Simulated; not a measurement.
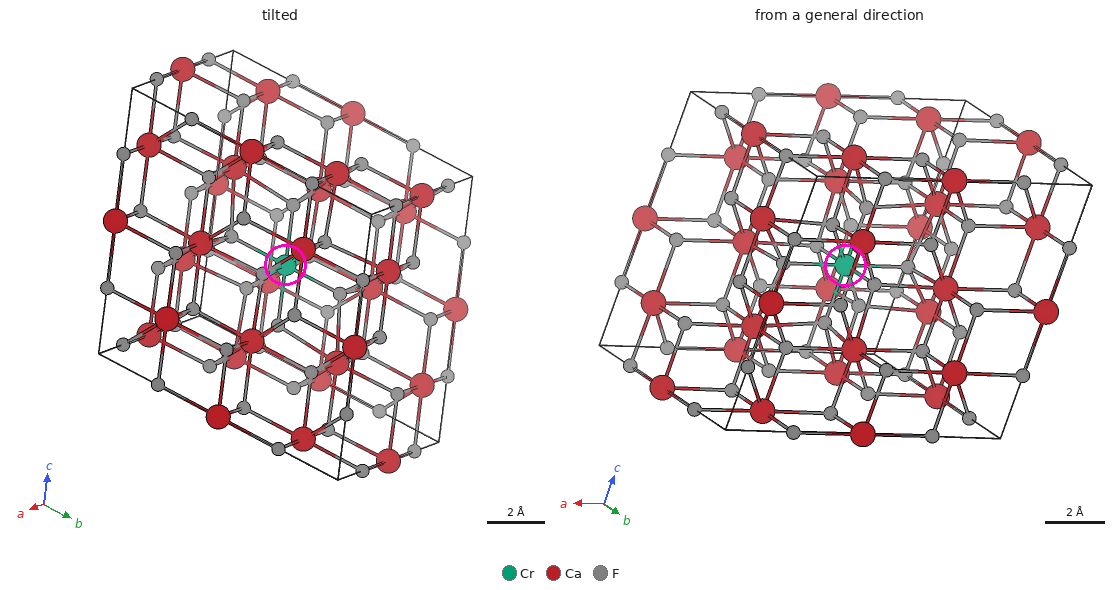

The crystal in a ball-and-stick representation, seen slightly off an axis and from a general direction. The supercell is drawn as a box. The host is CaF₂, in a cell of 48 sites, and the cell carries a charge of +1. A ring marks the defect's site.

Question: What imperfection does the supercell contain?

Answer: Chromium on a calcium site (a substitutional impurity). It is bonded to eight F in a cubic arrangement at about 2.2 Å.

Calculation details: unnamed code, DFT PBE, scalar-relativistic, plane waves, PAW; wavefunction cutoff 420 eV, the zone sampled with 3×3×3 points, Gaussian smearing of 0.01 eV, collinear spins.

Question: Does a spin moment come with the defect?

Answer: Yes, a net moment of 3.0 μB per cell in this solution.

The atoms were relaxed in the host's cell with DFT PBE, scalar-relativistic, plane waves, PAW.

The PBE relaxation behind this (48 atoms in its input) took 2.6 min of wall time on 4 threads of Intel Xeon at 2.7 GHz, with a peak memory of 3.2 GiB. The machine was shared with other jobs. The program was a development build.
